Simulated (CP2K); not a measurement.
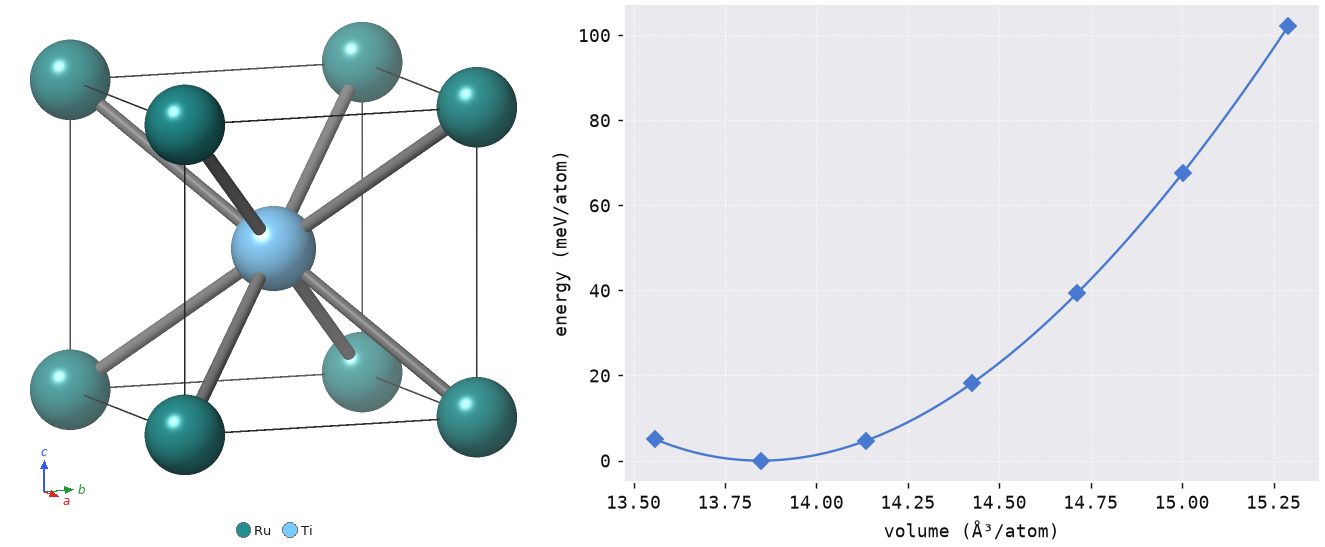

The figure shows the energy against volume for TiRu, space group Pm-3m (No. 221). The conventional cell is drawn beside the plot.

The given structure:
```
Ru Ti
1.0
     3.06700    0.00000    0.00000
     0.00000    3.06700    0.00000
     0.00000    0.00000    3.06700
Ru Ti
1 1
Cartesian
  0.0000 0.0000 0.0000
  1.5335 1.5335 1.5335
```

Computed with CP2K 2026.2: DFT in Gaussian orbitals with a plane-wave density, no spin polarisation; energies at scaled volumes of the given cell, shape and fractions fixed, counted from the fit's minimum, third-order Birch-Murnaghan fit. Level: LDA.

- k mesh: 9×9×9
- occupations: Fermi–Dirac
- smearing width: 0.01 eV
- potentials: GTH PADE with UZH TZVP basis
- density cutoff: 6123 eV
- program settings: ngrids 4, basis sets Ru TZVP-MOLOPT-PBE-GTH-q16, basis sets Ti TZVP-MOLOPT-PBE-GTH-q12, cutoff ry 450 Ry, rel cutoff ry 60 Ry

From this curve and the settings, what does the calculation give for the pressure at the same points?

The pressure falls from 5.70 GPa at volume 13.56 Å³/atom to −20.77 GPa at 15.29 Å³/atom, and changes sign near 13.85 Å³/atom.

| volume (Å³/atom) | pressure (GPa) |
| --- | --- |
| 13.56 | 5.70 |
| 13.85 | −0.01 |
| 14.14 | −5.12 |
| 14.42 | −9.71 |
| 14.71 | −13.81 |
| 15.00 | −17.48 |
| 15.29 | −20.77 |

The LDA equation of state behind this (2 atoms in its input) took 13 min (wall time) on one thread of Intel Xeon Platinum 8375C (Ice Lake). The host was shared with other jobs, which can slow a run.
